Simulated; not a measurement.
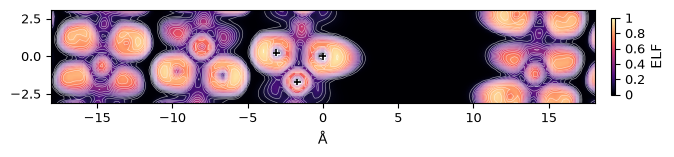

The electron localisation function on a plane through atoms (crosses mark nuclei in the plane).

Level of theory: DFT r2SCAN, scalar-relativistic, plane waves, PAW.

Candidates:
A. WS2, a = 3.18 Å, b = 3.18 Å, c = 35.31 Å, α = 90.00°, β = 90.00°, γ = 120.00°. Space group P-3m1; a cell that goes back to a database of computed crystals (as listed there, or changed since), not necessarily the ambient phase.
B. SiO2, a = 8.29 Å, b = 8.79 Å, c = 4.98 Å, α = 90.00°, β = 90.00°, γ = 90.00°. Space group Ama2; a cell that goes back to a database of computed crystals (as listed there, or changed since), not necessarily the ambient phase.
C. TiGe2, a = 5.03 Å, b = 8.62 Å, c = 8.75 Å, α = 90.00°, β = 90.00°, γ = 90.00°. Space group Fddd; computed without spin polarisation.

> Which candidate gave the map?

Candidate A: WS2 on the (111) plane of the conventional cell, which holds W and S. W–S (2.41 Å): the ELF peaks at about 0.85 in the valence shell of S, 0.8 Å from its nucleus, and is about 0.50 at the midpoint.

Wall times: r2SCAN single point (12 atoms), 35 s on 2 threads; r2SCAN cell relaxation (2 runs, 6 to 12 atoms), 1.8 to 11 min each on 1 to 2 threads. They ran on various Arm Neoverse and Intel Xeon processors. Each time covers all that its run computed. The hosts were shared with other jobs. The program was a development build.
